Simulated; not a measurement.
System: CaAlSiH, space group P3m1, 4 atoms in the cell, relaxed with r2SCAN; a = 4.128 Å, c = 4.724 Å (hexagonal axes). Starting point: PBE, built-in PAW set, no spin polarisation, no spin-orbit coupling, 6×6×4 k mesh, 420 eV cutoff, fixed occupations. Many-body step: G0W0 with empty bands 208, screening cutoff 120 eV and frequency treatment contour deformation.

In PBE the smallest gap over these k points is 0.41 eV, with direct gaps of 1.24 eV at M, 1.52 eV at A and 1.64 eV at K.

**What does G0W0 give?**

Over the k points that were corrected, the smallest gap goes from 0.41 eV in PBE (A to M) to 0.96 eV in G0W0 (A to M), a change of +0.55 eV (+137 %). Counted from the valence top, the lowest empty level moves by +0.55 eV at M, +0.92 eV at A and +0.74 eV at K; over the 11 points that were corrected the shifts run from +0.48 to +0.92 eV: a spread of 0.44 eV on a mean of 0.67 eV, so one scissor shift doesn't describe this level. Only two empty levels a point were corrected, so a higher one could drop under them. The top filled level also moves against the valence top, by +0.17 eV at K. The quasiparticle weight (renormalisation factor) lies between 0.71 and 0.76 for the top filled and first empty levels.

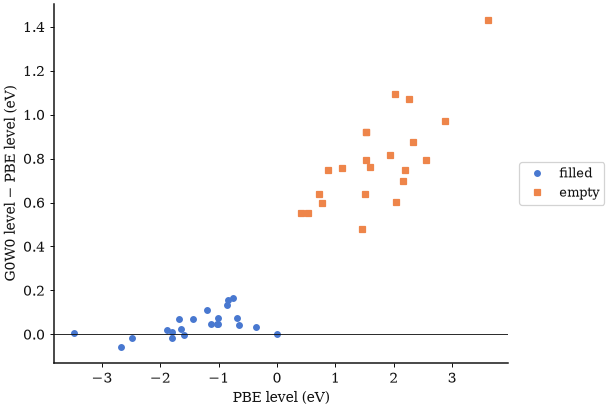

Change of each level from PBE to G0W0 against its PBE energy, both sets counted from their own valence top.

| k point | PBE direct gap (eV) | G0W0 direct gap (eV) |
| --- | --- | --- |
| M | 1.24 | 1.64 |
| A | 1.52 | 2.44 |
| K | 1.64 | 2.22 |

The GW screening of so narrow a gap isn't settled on this k mesh. The k mesh is thin for GW. The cell comes from a database of computed structures, and whether it is the stable form of this composition wasn't checked. Bands, cutoffs and mesh are finite, so these values aren't at the basis limit.

The run behind this (4 atoms in its input) took 7.9 min of wall time on 2 threads of Arm Neoverse N1, with a peak memory of 0.62 GiB. Command: `dft run input.yaml --threads 2 --pin off --max-ram 2211MiB --backend cpu --events-out ev --progress --plain --runs-dir out`. The host was shared with other jobs. The program was a development build.
